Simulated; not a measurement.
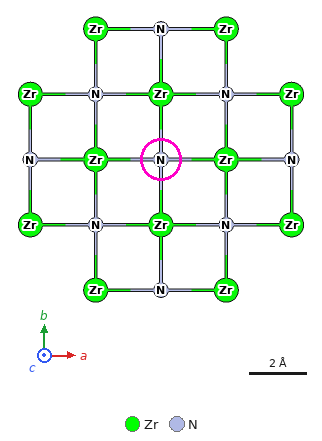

Perfect ZrN. A ball-and-stick model of the atoms within 5.4 Å of one point, in a slice 3.4 Å thick across the line of sight, seen along the c axis.

All numbers below come from an electronic-structure code, DFT PBE, scalar-relativistic, plane waves, PAW. Settings: plane-wave cutoff 420 eV; k-point mesh 4 × 4 × 4; occupations gaussian; smearing width 0.1 eV; mesh shifted by (0.5, 0.5, 0.5); no spin polarisation. The cell is small and the k-mesh coarse, so the numbers are rough. The axes drawn are those of the host's conventional cell.

A nitrogen atom is taken out (a vacancy) at the ringed place, in charge state 0. The supercell has 32 sites, and the atoms are relaxed at the host's cell.

Predict the relaxed surroundings of the defect.

Answer. Around the empty N site the host had 6 Zr at 2.30 Å; after relaxation the nearest atoms are 6 Zr at 2.34 Å. Of the host's atoms, a zirconium atom moves furthest from its site, by 0.04 Å. Relaxing the atoms from the host's sites lowers the energy by 0.06 eV. At a tolerance of 0.02 Å the relaxed supercell has space group Im-3m.

The relaxed defect, seen from the same direction:

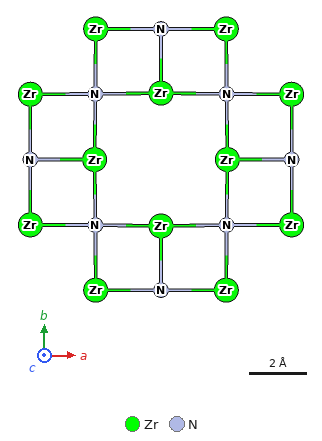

Wall-clock times, where recorded: PBE single point (32 atoms), 5 s on 4 threads of Arm Neoverse V2; PBE relaxation (31 atoms), 42 s on 4 threads of Intel Xeon Platinum 8259CL (Skylake/Cascade Lake). This isn't a like-for-like benchmark. The machines were shared, so the times are rough. The program was a development build.
